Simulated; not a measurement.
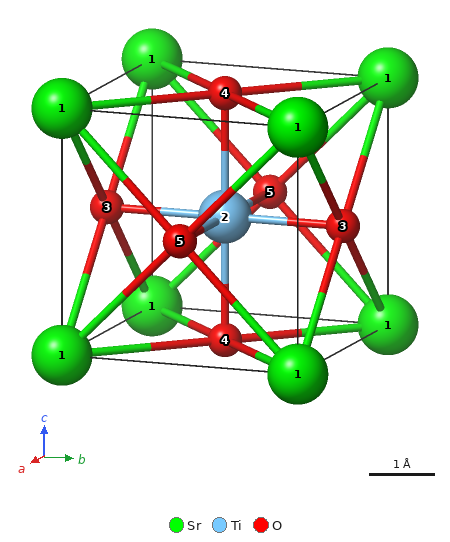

Figure 1. The structure (ball-and-stick view of the cell of the calculation, seen slightly off an axis; atoms are numbered from 1 in the order of the input).

**Single-point calculation of SrTiO3 (charge +4)**

- system: SrTiO3 (Pm-3m, 5 atoms in the cell, total charge +4)
- method: DFT, r2SCAN, plane waves, PAW, no spin polarisation

The structure derives from a Materials Project entry. Some settings of this run were made unusual or wrong on purpose. Figures and captions count atoms from 1; the log counts them from 0 in places.

### The input
```yaml
crystal:
  lattice:
    - [3.9072701548, 0.0, 0.0]
    - [0.0, 3.9072701548, 0.0]
    - [0.0, 0.0, 3.9072701548]
  atoms:
    - { symbol: Sr, position: [0.0, 0.0, 0.0] }
    - { symbol: Ti, position: [0.5, 0.5, 0.5] }
    - { symbol: O, position: [0.5, 0.0, 0.5] }
    - { symbol: O, position: [0.5, 0.5, 0.0] }
    - { symbol: O, position: [0.0, 0.5, 0.5] }
basis:
  ecutwfc: 500
kpoints:
  mp_grid: { grid: [8, 8, 8] }
hamiltonian:
  xc: r2scan
scf:
  occupations: { method: gaussian, width: 0.02 }
  max_iter: 50
output:
  forces: true
  eigenvalues: true
  stress: true
total_charge: 4
```

Launched with:
```bash
dft run input.yaml --threads 8 --pin off --max-ram 20480MiB --backend cpu --events-out ev --progress --plain --runs-dir out
```

### Log
```
Engine: dft, x86_64-unknown-linux-gnu
Pseudopotentials: kind: paw
Pseudopotential: Sr, paw, valence charge 10, recommended cutoff 500 eV (meta_gga), Sr.paw
Pseudopotential: Ti, paw, valence charge 12, recommended cutoff 500 eV (meta_gga), Ti.paw
Pseudopotential: O, paw, valence charge 6, recommended cutoff 500 eV (meta_gga), O.paw
Functional definition: r2SCAN
  parameter k0 = 0.174
  parameter k1 = 0.065
  parameter a1 = 4.9479
  exchange = r2scan_x(k0 = k0, k1 = k1, a1 = a1)
  correlation = r2scan_c
Crystal: 5 atoms, lattice volume = 59.651 Å³
Basis set: ecut = 500 eV, 1503 PW (Γ), exchange–correlation on 120×120×120 points (64 copies of the dense FFT grid, shifted against one another)
Bands: 23, of which v1, the nominal top of the filled ones, is band 18 counted from 1 (17 counted from 0)
Symmetry: 48 space group operations
Space group: Pm-3m (ITA 221), of the structure as read, at distance tolerance 3.9e-5 Å
k-points: 35 of 512
Non-local potential: Sr, projectors of the file, l = 0: 3, l = 1: 2, l = 2: 2
Non-local potential: Ti, projectors of the file, l = 0: 3, l = 1: 2, l = 2: 3, l = 3: 1
Non-local potential: O, projectors of the file, l = 0: 2, l = 1: 2, l = 2: 1
PAW form: soft (Blöchl's): semilocal exchange-correlation on the pseudo side does not see the compensation charge
PAW frozen core: Sr, regenerated for the run's functional (the file was generated under x = pbe(κ = 0.804, μ = 0.2195149727645171), c = pbe(β = 0.06672455060314922))
PAW frozen core: Ti, regenerated for the run's functional (the file was generated under x = pbe(κ = 0.804, μ = 0.2195149727645171), c = pbe(β = 0.06672455060314922))
PAW frozen core: O, regenerated for the run's functional (the file was generated under x = pbe(κ = 0.804, μ = 0.2195149727645171), c = pbe(β = 0.06672455060314922))
PAW one-centre angular grid: Sr, 302 points (default); XC on 160 Gauss nodes
PAW one-centre angular grid: Ti, 590 points (default); XC on 160 Gauss nodes
PAW one-centre angular grid: O, 302 points (default); XC on 160 Gauss nodes
Initial density: superposition of atomic densities (neutral atoms scaled as one to the charged cell's electrons: chi_scale 0, normalization atom), corrected by the library's trained network
Initial wavefunctions: pseudopotential atomic-orbital guess
Functional: x = r2scan, c = r2scan; τ floored in thin density (d = 2e-4 eV/Å³)
SCF iter   1: F=—  HF=-7815.482532 eV  |F-HF|=—  |Δ(HF+E_count)|=         —  Δρ=3.97e-1  dr2=1.19e2  dr2_τ=3.63e0  ethr=1.77e-3  ⟨swp⟩=7.5  Hψ=4049  notcnv=0
preconditioner: auto → Resta (q_TF=auto, 2.508 Å⁻¹)  ε∞=9.7  [insulator: Δε(μ)=0.026 eV  Ē_g=8.296 eV  σ=0.020 eV  W_gap=0.55  n_scr=18 (ndim 8)  ℏωp=24.5 eV  f_vac=0.000  D(μ)=6.34/eV (n_scr^D=80)  ε∞_Penn≈9.7]
SCF iter   2: F=—  HF=-7812.714105 eV  |F-HF|=—  |Δ(HF+E_count)|=    2.77e0  Δρ=2.37e-1  dr2=2.62e1  dr2_τ=6.85e0  ethr=1.77e-3  ⟨swp⟩=5.4  Hψ=2588  notcnv=0  defer=19
preconditioner: auto → Kerker (q_TF=auto, 2.508 Å⁻¹)  [metal: Δε(μ)=0.007 eV  Ē_g=17.596 eV  σ=0.020 eV  W_gap=0.19  n_scr=18 (ndim 8)  ℏωp=28.0 eV  f_vac=0.000  D(μ)=26.81/eV (n_scr^D=738)]
SCF iter   3: F=—  HF=-7806.904196 eV  |F-HF|=—  |Δ(HF+E_count)|=    5.81e0  Δρ=1.17e-1  dr2=7.04e0  dr2_τ=4.06e-1  ethr=1.77e-3  ⟨swp⟩=4.0  Hψ=2102  notcnv=0  defer=19
SCF iter   4: F=—  HF=-7805.641628 eV  |F-HF|=—  |Δ(HF+E_count)|=    1.26e0  Δρ=3.08e-2  dr2=6.64e-1  dr2_τ=3.79e-2  ethr=1.77e-3  ⟨swp⟩=4.0  Hψ=2135  notcnv=0  defer=19
SCF iter   5: F=—  HF=-7805.506666 eV  |F-HF|=—  |Δ(HF+E_count)|=   1.35e-1  Δρ=7.75e-3  dr2=4.10e-2  dr2_τ=1.31e-3  ethr=1.77e-3  ⟨swp⟩=2.3  Hψ=1251  notcnv=0  defer=19
SCF iter   6: F=—  HF=-7805.502504 eV  |F-HF|=—  |Δ(HF+E_count)|=   4.16e-3  Δρ=2.80e-3  dr2=5.41e-3  dr2_τ=2.59e-4  ethr=1.14e-4  ⟨swp⟩=2.2  Hψ=1401  notcnv=0  defer=19
SCF iter   7: F=—  HF=-7805.501914 eV  |F-HF|=—  |Δ(HF+E_count)|=   5.90e-4  Δρ=3.99e-4  dr2=1.01e-4  dr2_τ=3.26e-6  ethr=1.50e-5  ⟨swp⟩=2.6  Hψ=1545  notcnv=0  defer=20
SCF iter   8: F=—  HF=-7805.501928 eV  |F-HF|=—  |Δ(HF+E_count)|=   1.42e-5  Δρ=1.15e-4  dr2=9.32e-6  dr2_τ=4.67e-7  ethr=2.81e-7  ⟨swp⟩=2.5  Hψ=1380  notcnv=0  defer=20
SCF iter   9: F=—  HF=-7805.501932 eV  |F-HF|=—  |Δ(HF+E_count)|=   4.02e-6  Δρ=9.56e-6  dr2=5.01e-8  dr2_τ=4.09e-9  ethr=2.78e-10  ⟨swp⟩=7.8  Hψ=4655  notcnv=0
SCF iter  10: F=-7805.501932 eV  HF=-7805.501932 eV  |F-HF|=1.20e-8  |Δ(HF+E_count)|=   1.12e-8  Δρ=4.28e-6  dr2=1.73e-8  dr2_τ=6.99e-10  ethr=1.39e-10  ⟨swp⟩=2.6  Hψ=2922  notcnv=0
SCF 1 converged in 10 iterations: F = -7805.501932 eV  dr2 = 1.73e-8
  greatest PAW one-centre occupation: 1.000 electrons in one spin orbital (limit 2), on the Ti atom at site 1 (counted from 0), in its partial waves of l = 0
```

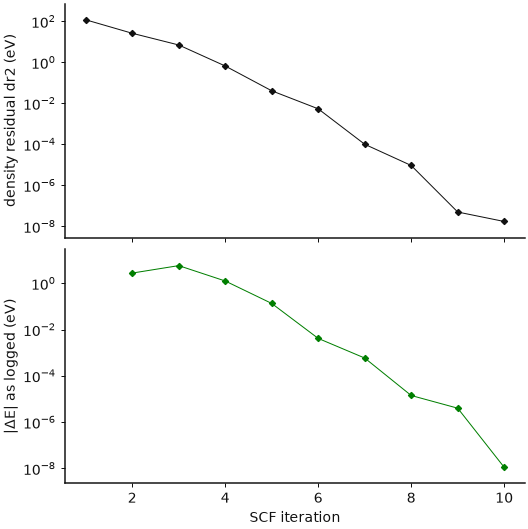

Figure 2. Convergence of the self-consistent field: density residual dr2 and size of the energy change against the SCF iteration. The residual falls at every step.

```
SCF converged after 10 iterations
Free energy (F): -7805.501932 eV
Harris-Foulkes:  -7805.501932 eV  (|F-HF|=1.20e-8)
Internal energy: -7805.497740 eV  (E = F + TS)
E sigma→0 (E₀):  -7805.499836 eV
Entropy (-TS):   -0.004192 eV (-0.838 meV/atom)
Fermi energy:    5.972122 eV
--- Per-component energies (eV) ---
  E_band       = -314.576911
  E_kinetic    = 966.867387
  E_local      = -2314.414075  (includes V_loc(G=0)·N_el)
  E_nonlocal   = 331.209875
  E_hartree    = 772.343929
  E_xc         = -436.004458
  E_vxc        = -570.443494  (∫ρ·V_xc dr)
  E_paw        = -4235.385794  (= ΣΔE_a)
  E_vpaw       = -309.235829  (= ΣTr[D̂ρ^β])
  E_aug_tail   = 0.003085  (compensation charges beyond the density's cutoff)
  E_vtau       = 36.744452  (kinetic-family band-sum trace: ∫τ·v_τ [+ j·A + Jᵃ·Aᵃ] dr)
  E_ewald      = -2889.622371
  E_core_change = -0.495316  (= ΣΔE_core)
  E_smearing   = -0.004192  (= −TS)
  E_closure    = 0.000000  (closes the sum)
  E_deformation_potential = 82.285559  (in the stress; not in F)
  Σ components = -7805.501932   (vs F -7805.501932, Δ=0.00e0)
--- Forces (eV/Å), atoms counted from 1 ---
  atom   1  Sr    -0.00000000     0.00000000    -0.00000000
  atom   2  Ti     0.00000000    -0.00000000     0.00000000
  atom   3  O      0.00000000    -0.00000000     0.00000000
  atom   4  O      0.00000000    -0.00000000    -0.00000000
  atom   5  O      0.00000000    -0.00000000    -0.00000000
  max |Σ_I F_I| component: 1.14e-28 eV/Å
--- Stress (GPa, compression-positive) ---
       76.691992      -0.000000       0.000000
        0.000000      76.691992       0.000000
        0.000000       0.000000      76.691992
  P = ⅓ Tr σ = 76.6920 GPa (766.920 kbar)
--- Band table (eV; the first three rows and the last of 35) ---
  k-point 0: bands = ["-50.8775", "-25.9919", "-25.9919", "-25.9919", "-20.8173", "-11.3750", "-10.7231", "-10.7231", "-2.3825", "-2.3825", "-2.3825", "4.5306", "4.5306", "4.5306", "5.8739", "5.8739", "5.8739", "6.3707", "6.3707", "6.3707", "10.7173", "10.7173", "10.7173"]
  k-point 1: bands = ["-50.8773", "-26.0040", "-25.9915", "-25.9915", "-20.8116", "-11.3463", "-10.7203", "-10.6890", "-2.3693", "-2.3693", "-2.3557", "4.3007", "4.5291", "4.5291", "5.7784", "5.7784", "5.8264", "6.0993", "6.3060", "6.3060", "10.7268", "10.9164", "10.9164"]
  k-point 2: bands = ["-50.8768", "-26.0332", "-25.9906", "-25.9906", "-20.7979", "-11.3072", "-10.7138", "-10.5703", "-2.3370", "-2.3370", "-2.2900", "3.7067", "4.5270", "4.5270", "5.5422", "5.5422", "5.6176", "5.7146", "6.1857", "6.1857", "10.7497", "11.3721", "11.3721"]
  k-point 34: bands = ["-50.8735", "-26.0667", "-26.0667", "-26.0667", "-20.7343", "-10.3308", "-10.3308", "-10.3308", "-2.7407", "-2.7407", "-2.7407", "2.7088", "2.8906", "2.8906", "4.3109", "4.3109", "4.3109", "6.7399", "6.7399", "6.7399", "12.6684", "12.6684", "12.6684"]
```

### What the run reported

- outcome: converged
- space group (tolerance 0.01 Å): Pm-3m (221)
- electrons treated: 36
- free energy: −7805.5019 eV
- Fermi energy: 5.972 eV
- gap on the k-point mesh: none (metallic)
- pressure: 76.69 GPa
- largest force (length of the vector): under 0.001 eV/Å
- hardware: 8 threads of AMD EPYC (Zen 3), 189 GiB of memory available, shared host
- wall time: 8.6 s (CPU time 25 s)
- peak memory: 0.57 GiB

### Diagnosis

The input was spoiled on purpose: a charge that the system can't hold (`total_charge`). So large a charge makes the cell unphysical, and its energy depends on the uniform background. The program still converged; that alone doesn't make its numbers results for the intended system.
